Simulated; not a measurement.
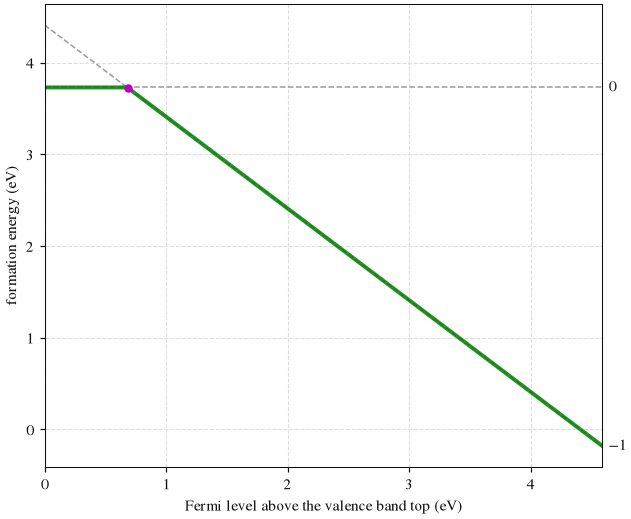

Plotted: formation energy of each charge state against the Fermi level for La on Zr in ZrSiO₄. The thick line follows the lowest charge state; the axis spans the host's computed gap.

The given structure:
```yaml
crystal:
  lattice:
    - [-3.33880, 3.33880, 3.01170]
    - [3.33880, -3.33880, 3.01170]
    - [3.33880, 3.33880, -3.01170]
  atoms:
    - { symbol: Zr, position: [0.00000, 0.00000, 0.00000] }
    - { symbol: Zr, position: [0.75000, 0.25000, 0.50000] }
    - { symbol: Si, position: [0.50000, 0.50000, 0.00000] }
    - { symbol: Si, position: [0.25000, 0.75000, 0.50000] }
    - { symbol: O, position: [0.13590, 0.31970, 0.81620] }
    - { symbol: O, position: [0.06970, 0.75340, 0.68380] }
    - { symbol: O, position: [0.06970, 0.38590, 0.31620] }
    - { symbol: O, position: [0.50340, 0.31970, 0.18380] }
    - { symbol: O, position: [0.68030, 0.49660, 0.81620] }
    - { symbol: O, position: [0.61410, 0.93030, 0.68380] }
    - { symbol: O, position: [0.24660, 0.93030, 0.31620] }
    - { symbol: O, position: [0.68030, 0.86410, 0.18380] }
```

Computed with an electronic-structure code: plane-wave DFT with PAW datasets, no spin-orbit coupling: charge states of a defect in a supercell, each relaxed, energies with the Fermi level at the host's valence band top, point-charge and alignment terms added, levels over that top; states with a carrier in a band of the host get no energy and no level, and a charge is named only where none of them lies lower; host gap over the whole zone. Level: PBE.

```tsv
setting	value
host atoms in supercell	36
wave cutoff	420 eV
k mesh	2×2×2
k shift	(0, 0, 0) (mesh steps)
xc grid	2
gaussian smearing	0.02 eV
start displacement	0 Å
electrons started on	no chosen atoms
host gap	4.591 eV
```

### At which Fermi levels does the stable charge change?

The stable charge changes at 0.68 eV (0/−1) above the valence band top.

### Which charge is stable in p-type, intrinsic and n-type conditions?

Of the charges run, the lowest is 0 at the valence band top, −1 at mid-gap and −1 at the conduction band bottom, 4.59 eV higher.

### What is the formation energy at mid-gap?

With the Fermi level at mid-gap the formation energy is 2.1 eV against the elements' standard states.

Limits of the calculation: no random start, atoms held to the supercell's symmetry; small supercell.

Wall times with 36 atoms in the input: PBE single point, 4.2 s; PBE relaxation (2 runs), 23 to 52 s each. They ran on 8 threads of Arm Neoverse V1. Launch command: `dft run input.yaml --threads 8 --pin off --max-ram 16384MiB --backend cpu --events-out ev --progress --plain --runs-dir out`. This isn't a like-for-like benchmark. The machines were shared, so the times are rough. The program was a development build.
